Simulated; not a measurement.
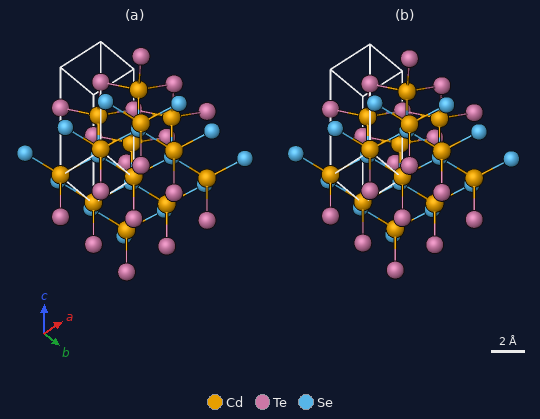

The structure of crystalline Cd₂TeSe (built on the database structure type) before (left) and after (right) a relaxation, at one scale.

Style: ball-and-stick. Shown: the cell of the calculation, repeated 2 × 2 × 1 with one cell outlined, from a free direction.

All numbers below come from DFT, PBEsol, plane waves, PAW.

Input
```yaml
crystal:
  lattice:
    - [4.5323896999, 0.0, 0.0]
    - [-2.26619485, 3.92516462, 0.0]
    - [0.0, 0.0, 7.4135492521]
  atoms:
    - { symbol: Cd, position: [0.6666666667, 0.3333333333, 0.4840878171] }
    - { symbol: Cd, position: [0.0, 0.0, 0.0143297627] }
    - { symbol: Te, position: [0.0, 0.0, 0.6274961077] }
    - { symbol: Se, position: [0.6666666667, 0.3333333333, 0.1220873125] }
kpoints:
  mp_grid: { grid: [6, 6, 4] }
hamiltonian:
  xc: pbesol
scf:
  occupations: { method: fermi_dirac, width: 0.02 }
relax:
  f_tol: 0.005
  cell: {}
output:
  write_density: true
  write_potential: true
  elf: true
  volumetric_format: npy
```

Run as
```bash
dft run input.yaml --threads 2 --pin off --max-ram 2211MiB --backend cpu --events-out ev --progress --plain --runs-dir out
```

> Describe what moved and what it gained.

The energy falls by 14.5 meV per atom in 3 accepted moves (4 points after the start). Largest force component: 0.037 eV/Å at the start, 0.0013 eV/Å at the end. Pressure: −2.34 GPa at the start and −0.01 GPa at the end. At 1 point the geometry stayed and the basis and grid were re-selected for the new cell (energy shift of 0.3 meV per atom at most each time). The largest moves relative to the cell, 0.005 Å, are those of Cd2 and Se4. Cd2 goes along +c. By element the largest moves are Cd 0.005 Å, Se 0.005 Å, Te 0.003 Å. The drawn cell changes as follows: a = b 4.532 → 4.445 Å (−1.9 %), c 7.414 → 7.270 Å (−1.9 %); the volume changes by −5.7 %. Near-neighbour distances that change, for instance: Cd2–Se4 2.736 → 2.680 Å, Cd2–Te3 2.868 → 2.814 Å, Cd1–Te3 2.825 → 2.772 Å, Cd1–Se4 2.684 → 2.633 Å. The space group stays P3m1 (No. 156). The run took 35 s on 2 threads of Arm Neoverse V1, with other jobs on the host, peak memory 0.46 GiB.
